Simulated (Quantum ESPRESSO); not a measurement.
# Run report: BaTiO₃, band-structure run (part 1 of 2)

- system: BaTiO₃ (P4mm, 5 atoms in the cell)
- method: Kohn-Sham DFT of a periodic cell, RPBE, PseudoDojo 0.4.1 SR PBE standard, no spin polarisation (Quantum ESPRESSO 7.5)

The structure derives from an entry of the Crystallography Open Database.

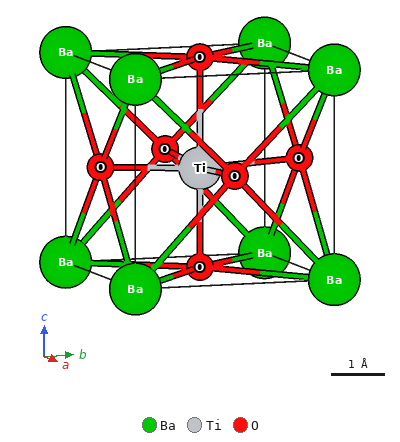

The structure (ball-and-stick view of the cell of the calculation, seen slightly off an axis).

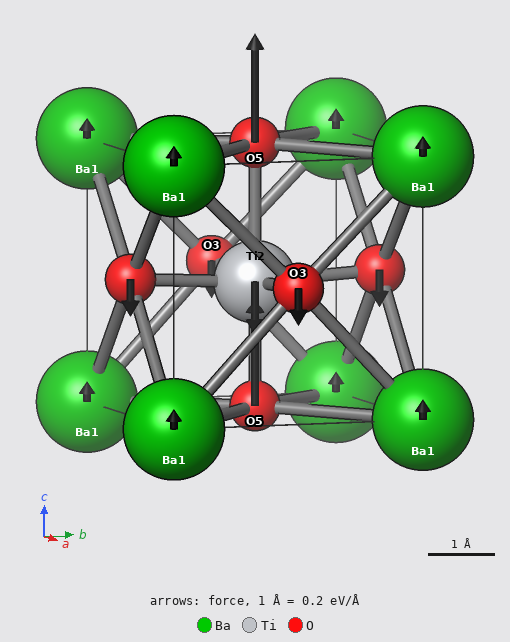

Forces on the atoms as black arrows (ball-and-stick view of the cell of the calculation, seen slightly off an axis; atoms are numbered from 1 in the order of the input). The largest act on O5 (0.33 eV/Å); Ti2 (0.17 eV/Å); O3, O4 (0.12 eV/Å). The geometry is not a stationary point of this energy.

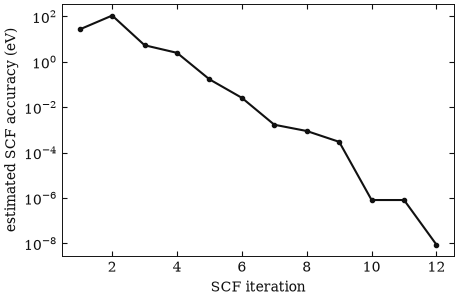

Convergence of the self-consistent field: estimated SCF accuracy against the iteration. The field takes 12 iterations in all.

The input and output of the run follow.

Input file
```
&CONTROL
  calculation = 'scf'
  prefix = 'pwscf'
  outdir = './tmp'
  pseudo_dir = './pseudo'
  tprnfor = .true.
  tstress = .true.
  disk_io = 'low'
/
&SYSTEM
  ibrav = 0
  nat = 5
  ntyp = 3
  ecutwfc = 84
  nbnd = 28
  input_dft = 'rpbe'
  occupations = 'smearing'
  smearing = 'fd'
  degauss = 0.00367493
/
&ELECTRONS
  conv_thr = 1d-09
  electron_maxstep = 120
  mixing_beta = 0.5
/
ATOMIC_SPECIES
Ba   137.3270 Ba.upf
Ti    47.8670 Ti.upf
O     15.9990 O.upf
CELL_PARAMETERS angstrom
   3.9998000000    0.0000000000    0.0000000000
   0.0000000000    3.9998000000    0.0000000000
   0.0000000000    0.0000000000    4.0180000000
ATOMIC_POSITIONS angstrom
Ba     0.0000000000    0.0000000000    0.0000000000
Ti     1.9999000000    1.9999000000    1.9688200000
O      0.0000000000    1.9999000000    2.0773060000
O      1.9999000000    0.0000000000    2.0773060000
O      1.9999000000    1.9999000000    0.0763420000
K_POINTS automatic
7 7 7 0 0 0
```

File bands.in
```
&CONTROL
  calculation = 'bands'
  prefix = 'pwscf'
  outdir = './tmp'
  pseudo_dir = './pseudo'
  disk_io = 'low'
  verbosity = 'high'
/
&SYSTEM
  ibrav = 0
  nat = 5
  ntyp = 3
  ecutwfc = 84
  nbnd = 28
  input_dft = 'rpbe'
  occupations = 'smearing'
  smearing = 'fd'
  degauss = 0.00367493
/
&ELECTRONS
  conv_thr = 1d-08
  electron_maxstep = 120
  mixing_beta = 0.5
  diago_full_acc = .true.
/
ATOMIC_SPECIES
Ba   137.3270 Ba.upf
Ti    47.8670 Ti.upf
O     15.9990 O.upf
CELL_PARAMETERS angstrom
   3.9998000000    0.0000000000    0.0000000000
   0.0000000000    3.9998000000    0.0000000000
   0.0000000000    0.0000000000    4.0180000000
ATOMIC_POSITIONS angstrom
Ba     0.0000000000    0.0000000000    0.0000000000
Ti     1.9999000000    1.9999000000    1.9688200000
O      0.0000000000    1.9999000000    2.0773060000
O      1.9999000000    0.0000000000    2.0773060000
O      1.9999000000    1.9999000000    0.0763420000
K_POINTS crystal
60
 0.0000000000  0.0000000000  0.0000000000 1
 0.0000000000  0.1000000000  0.0000000000 1
 0.0000000000  0.2000000000  0.0000000000 1
 0.0000000000  0.3000000000  0.0000000000 1
 0.0000000000  0.4000000000  0.0000000000 1
 0.0000000000  0.5000000000  0.0000000000 1
 0.1000000000  0.5000000000  0.0000000000 1
 0.2000000000  0.5000000000  0.0000000000 1
 0.3000000000  0.5000000000  0.0000000000 1
 0.4000000000  0.5000000000  0.0000000000 1
 0.5000000000  0.5000000000  0.0000000000 1
 0.4375000000  0.4375000000  0.0000000000 1
 0.3750000000  0.3750000000  0.0000000000 1
 0.3125000000  0.3125000000  0.0000000000 1
 0.2500000000  0.2500000000  0.0000000000 1
 0.1875000000  0.1875000000  0.0000000000 1
 0.1250000000  0.1250000000  0.0000000000 1
 0.0625000000  0.0625000000  0.0000000000 1
 0.0000000000  0.0000000000  0.0000000000 1
 0.0000000000  0.0000000000  0.0833333333 1
 0.0000000000  0.0000000000  0.1666666667 1
 0.0000000000  0.0000000000  0.2500000000 1
 0.0000000000  0.0000000000  0.3333333333 1
 0.0000000000  0.0000000000  0.4166666667 1
 0.0000000000  0.0000000000  0.5000000000 1
 0.0000000000  0.0833333333  0.5000000000 1
 0.0000000000  0.1666666667  0.5000000000 1
 0.0000000000  0.2500000000  0.5000000000 1
 0.0000000000  0.3333333333  0.5000000000 1
 0.0000000000  0.4166666667  0.5000000000 1
 0.0000000000  0.5000000000  0.5000000000 1
 0.0833333333  0.5000000000  0.5000000000 1
 0.1666666667  0.5000000000  0.5000000000 1
 0.2500000000  0.5000000000  0.5000000000 1
 0.3333333333  0.5000000000  0.5000000000 1
 0.4166666667  0.5000000000  0.5000000000 1
 0.5000000000  0.5000000000  0.5000000000 1
 0.4444444444  0.4444444444  0.5000000000 1
 0.3888888889  0.3888888889  0.5000000000 1
 0.3333333333  0.3333333333  0.5000000000 1
 0.2777777778  0.2777777778  0.5000000000 1
 0.2222222222  0.2222222222  0.5000000000 1
 0.1666666667  0.1666666667  0.5000000000 1
 0.1111111111  0.1111111111  0.5000000000 1
 0.0555555556  0.0555555556  0.5000000000 1
 0.0000000000  0.0000000000  0.5000000000 1
 0.0000000000  0.5000000000  0.0000000000 1
 0.0000000000  0.5000000000  0.0833333333 1
 0.0000000000  0.5000000000  0.1666666667 1
 0.0000000000  0.5000000000  0.2500000000 1
 0.0000000000  0.5000000000  0.3333333333 1
 0.0000000000  0.5000000000  0.4166666667 1
 0.0000000000  0.5000000000  0.5000000000 1
 0.5000000000  0.5000000000  0.0000000000 1
 0.5000000000  0.5000000000  0.0833333333 1
 0.5000000000  0.5000000000  0.1666666667 1
 0.5000000000  0.5000000000  0.2500000000 1
 0.5000000000  0.5000000000  0.3333333333 1
 0.5000000000  0.5000000000  0.4166666667 1
 0.5000000000  0.5000000000  0.5000000000 1
```

Command:
```bash
OMP_NUM_THREADS=1 pw.x -in pw.in > pw.out
OMP_NUM_THREADS=1 pw.x -in bands.in > bands.out
```

Output
```
This program is part of the open-source Quantum ESPRESSO suite
     for quantum simulation of materials; please cite
         "P. Giannozzi et al., J. Phys.:Condens. Matter 21 395502 (2009);
         "P. Giannozzi et al., J. Phys.:Condens. Matter 29 465901 (2017);
         "P. Giannozzi et al., J. Chem. Phys. 152 154105 (2020);
          URL
     in publications or presentations arising from this work. More details at

     IMPORTANT: XC functional enforced from input :
     Exchange-correlation= RPBE
                           (   1   4  44   4   0   0   0)
     Any further DFT definition will be discarded
     Please, verify this is what you really want

     Message from routine setup:
     using ibrav=0 with symmetry is DISCOURAGED, use correct ibrav instead

     G-vector sticks info
     --------------------
     sticks:   dense  smooth     PW     G-vecs:    dense   smooth      PW
     Sum        1533    1533    437                45129    45129    6883

     Using Slab Decomposition

     bravais-lattice index     =            0
     lattice parameter (alat)  =       7.5585  a.u.
     unit-cell volume          =     433.7935 (a.u.)^3
     number of atoms/cell      =            5
     number of atomic types    =            3
     number of electrons       =        40.00
     number of Kohn-Sham states=           28
     kinetic-energy cutoff     =      84.0000  Ry
     charge density cutoff     =     336.0000  Ry
     scf convergence threshold =      1.0E-09
     mixing beta               =       0.5000
     number of iterations used =            8  plain     mixing
     Exchange-correlation= RPBE
                           (   1   4  44   4   0   0   0)

     celldm(1)=   7.558527  celldm(2)=   0.000000  celldm(3)=   0.000000
     celldm(4)=   0.000000  celldm(5)=   0.000000  celldm(6)=   0.000000

     crystal axes: (cart. coord. in units of alat)
               a(1) = (   1.000000   0.000000   0.000000 )
               a(2) = (   0.000000   1.000000   0.000000 )
               a(3) = (   0.000000   0.000000   1.004550 )

     reciprocal axes: (cart. coord. in units 2 pi/alat)
               b(1) = (  1.000000  0.000000  0.000000 )
               b(2) = (  0.000000  1.000000  0.000000 )
               b(3) = (  0.000000  0.000000  0.995470 )

     PseudoPot. # 1 for Ba read from file:
     Ba.upf
     Pseudo is Norm-conserving + core correction, Zval = 10.0
     Generated using ONCVPSP code by D. R. Hamann
     Using radial grid of 1958 points,  6 beta functions with:
                l(1) =   0
                l(2) =   0
                l(3) =   1
                l(4) =   1
                l(5) =   2
                l(6) =   2

     PseudoPot. # 2 for Ti read from file:
     Ti.upf
     Pseudo is Norm-conserving + core correction, Zval = 12.0
     Generated using ONCVPSP code by D. R. Hamann
     Using radial grid of 1586 points,  6 beta functions with:
                l(1) =   0
                l(2) =   0
                l(3) =   1
                l(4) =   1
                l(5) =   2
                l(6) =   2

     PseudoPot. # 3 for O  read from file:
     O.upf
     Pseudo is Norm-conserving + core correction, Zval =  6.0
     Generated using ONCVPSP code by D. R. Hamann
     Using radial grid of  936 points,  5 beta functions with:
                l(1) =   0
                l(2) =   0
                l(3) =   1
                l(4) =   1
                l(5) =   2

     atomic species   valence    mass     pseudopotential
     Ba               10.00   137.32700     Ba( 1.00)
     Ti               12.00    47.86700     Ti( 1.00)
     O                 6.00    15.99900     O ( 1.00)

      8 Sym. Ops. (no inversion) found

   Cartesian axes

     site n.     atom                  positions (alat units)
         1        Ba     tau(   1) = (   0.0000000   0.0000000   0.0000000  )
         2        Ti     tau(   2) = (   0.5000000   0.5000000   0.4922296  )
         3        O      tau(   3) = (   0.0000000   0.5000000   0.5193525  )
         4        O      tau(   4) = (   0.5000000   0.0000000   0.5193525  )
         5        O      tau(   5) = (   0.5000000   0.5000000   0.0190865  )

     number of k points=    40  Fermi-Dirac smearing, width (Ry)=  0.0037
                       cart. coord. in units 2pi/alat
        k(    1) = (   0.0000000   0.0000000   0.0000000), wk =   0.0058309
        k(    2) = (   0.0000000   0.0000000   0.1422101), wk =   0.0116618
        k(    3) = (   0.0000000   0.0000000   0.2844201), wk =   0.0116618
        k(    4) = (   0.0000000   0.0000000   0.4266302), wk =   0.0116618
        k(    5) = (   0.0000000   0.1428571   0.0000000), wk =   0.0233236
        k(    6) = (   0.0000000   0.1428571   0.1422101), wk =   0.0466472
        k(    7) = (   0.0000000   0.1428571   0.2844201), wk =   0.0466472
        k(    8) = (   0.0000000   0.1428571   0.4266302), wk =   0.0466472
        k(    9) = (   0.0000000   0.2857143   0.0000000), wk =   0.0233236
        k(   10) = (   0.0000000   0.2857143   0.1422101), wk =   0.0466472
        k(   11) = (   0.0000000   0.2857143   0.2844201), wk =   0.0466472
        k(   12) = (   0.0000000   0.2857143   0.4266302), wk =   0.0466472
        k(   13) = (   0.0000000   0.4285714   0.0000000), wk =   0.0233236
        k(   14) = (   0.0000000   0.4285714   0.1422101), wk =   0.0466472
        k(   15) = (   0.0000000   0.4285714   0.2844201), wk =   0.0466472
        k(   16) = (   0.0000000   0.4285714   0.4266302), wk =   0.0466472
        k(   17) = (   0.1428571   0.1428571   0.0000000), wk =   0.0233236
        k(   18) = (   0.1428571   0.1428571   0.1422101), wk =   0.0466472
        k(   19) = (   0.1428571   0.1428571   0.2844201), wk =   0.0466472
        k(   20) = (   0.1428571   0.1428571   0.4266302), wk =   0.0466472
        k(   21) = (   0.1428571   0.2857143   0.0000000), wk =   0.0466472
        k(   22) = (   0.1428571   0.2857143   0.1422101), wk =   0.0932945
        k(   23) = (   0.1428571   0.2857143   0.2844201), wk =   0.0932945
        k(   24) = (   0.1428571   0.2857143   0.4266302), wk =   0.0932945
        k(   25) = (   0.1428571   0.4285714   0.0000000), wk =   0.0466472
        k(   26) = (   0.1428571   0.4285714   0.1422101), wk =   0.0932945
        k(   27) = (   0.1428571   0.4285714   0.2844201), wk =   0.0932945
        k(   28) = (   0.1428571   0.4285714   0.4266302), wk =   0.0932945
        k(   29) = (   0.2857143   0.2857143   0.0000000), wk =   0.0233236
        k(   30) = (   0.2857143   0.2857143   0.1422101), wk =   0.0466472
        k(   31) = (   0.2857143   0.2857143   0.2844201), wk =   0.0466472
        k(   32) = (   0.2857143   0.2857143   0.4266302), wk =   0.0466472
        k(   33) = (   0.2857143   0.4285714   0.0000000), wk =   0.0466472
        k(   34) = (   0.2857143   0.4285714   0.1422101), wk =   0.0932945
        k(   35) = (   0.2857143   0.4285714   0.2844201), wk =   0.0932945
        k(   36) = (   0.2857143   0.4285714   0.4266302), wk =   0.0932945
        k(   37) = (   0.4285714   0.4285714   0.0000000), wk =   0.0233236
        k(   38) = (   0.4285714   0.4285714   0.1422101), wk =   0.0466472
        k(   39) = (   0.4285714   0.4285714   0.2844201), wk =   0.0466472
        k(   40) = (   0.4285714   0.4285714   0.4266302), wk =   0.0466472

     Dense  grid:    45129 G-vectors     FFT dimensions: (  45,  45,  45)

     Initial potential from superposition of free atoms

     starting charge      39.9818, renormalised to      40.0000
     Starting wfcs are   27 randomized atomic wfcs +    1 random wfcs

     Self-consistent Calculation

     iteration #  1     ecut=    84.00 Ry     beta= 0.50
     Davidson diagonalization with overlap
     ethr =  1.00E-02,  avg # of iterations =  5.3

     total energy              =    -274.12912037 Ry
     estimated scf accuracy    <       1.96080415 Ry

     iteration #  2     ecut=    84.00 Ry     beta= 0.50
     Davidson diagonalization with overlap
     ethr =  4.90E-03,  avg # of iterations =  2.0

     total energy              =    -273.38664663 Ry
     estimated scf accuracy    <       8.05330439 Ry

     iteration #  3     ecut=    84.00 Ry     beta= 0.50
     Davidson diagonalization with overlap
     ethr =  4.90E-03,  avg # of iterations =  2.1

     total energy              =    -274.94761188 Ry
     estimated scf accuracy    <       0.39935596 Ry

     iteration #  4     ecut=    84.00 Ry     beta= 0.50
     Davidson diagonalization with overlap
     ethr =  9.98E-04,  avg # of iterations =  1.0

     total energy              =    -274.87934851 Ry
     estimated scf accuracy    <       0.18338718 Ry

     iteration #  5     ecut=    84.00 Ry     beta= 0.50
     Davidson diagonalization with overlap
     ethr =  4.58E-04,  avg # of iterations =  2.4

     total energy              =    -274.92000724 Ry
     estimated scf accuracy    <       0.01265241 Ry

     iteration #  6     ecut=    84.00 Ry     beta= 0.50
     Davidson diagonalization with overlap
     ethr =  3.16E-05,  avg # of iterations =  4.3

     total energy              =    -274.92009062 Ry
     estimated scf accuracy    <       0.00193059 Ry

     iteration #  7     ecut=    84.00 Ry     beta= 0.50
     Davidson diagonalization with overlap
     ethr =  4.83E-06,  avg # of iterations =  4.3

     total energy              =    -274.92050412 Ry
     estimated scf accuracy    <       0.00012209 Ry

     iteration #  8     ecut=    84.00 Ry     beta= 0.50
     Davidson diagonalization with overlap
     ethr =  3.05E-07,  avg # of iterations =  2.5

     total energy              =    -274.92050326 Ry
     estimated scf accuracy    <       0.00006623 Ry

     iteration #  9     ecut=    84.00 Ry     beta= 0.50
     Davidson diagonalization with overlap
     ethr =  1.66E-07,  avg # of iterations =  1.0

     total energy              =    -274.92049803 Ry
     estimated scf accuracy    <       0.00002176 Ry

     iteration # 10     ecut=    84.00 Ry     beta= 0.50
     Davidson diagonalization with overlap
     ethr =  5.44E-08,  avg # of iterations =  1.1

     total energy              =    -274.92050158 Ry
     estimated scf accuracy    <       0.00000006 Ry

     iteration # 11     ecut=    84.00 Ry     beta= 0.50
     Davidson diagonalization with overlap
     ethr =  1.46E-10,  avg # of iterations =  3.4

     total energy              =    -274.92050161 Ry
     estimated scf accuracy    <       0.00000006 Ry

     iteration # 12     ecut=    84.00 Ry     beta= 0.50
     Davidson diagonalization with overlap
     ethr =  1.39E-10,  avg # of iterations =  1.0

     End of self-consistent calculation

          k = 0.0000 0.0000 0.0000 (  5631 PWs)   bands (ev):

   -46.1258 -22.3668 -22.3369 -22.3369 -14.4036  -6.3441  -5.6996  -5.6405
     0.4609   0.4609   0.4637   8.1839   8.1978   8.1978   9.2880   9.2880
     9.3803  10.2048  10.2235  10.2235  12.3604  12.5691  12.5691  14.5151
    14.6138  15.6900  15.7547  18.0263
```

Run time: the RPBE band structure behind this (5 atoms in its input) took 3.2 min of wall time on one thread of Arm Neoverse V1. The host was shared, so the time is rough.
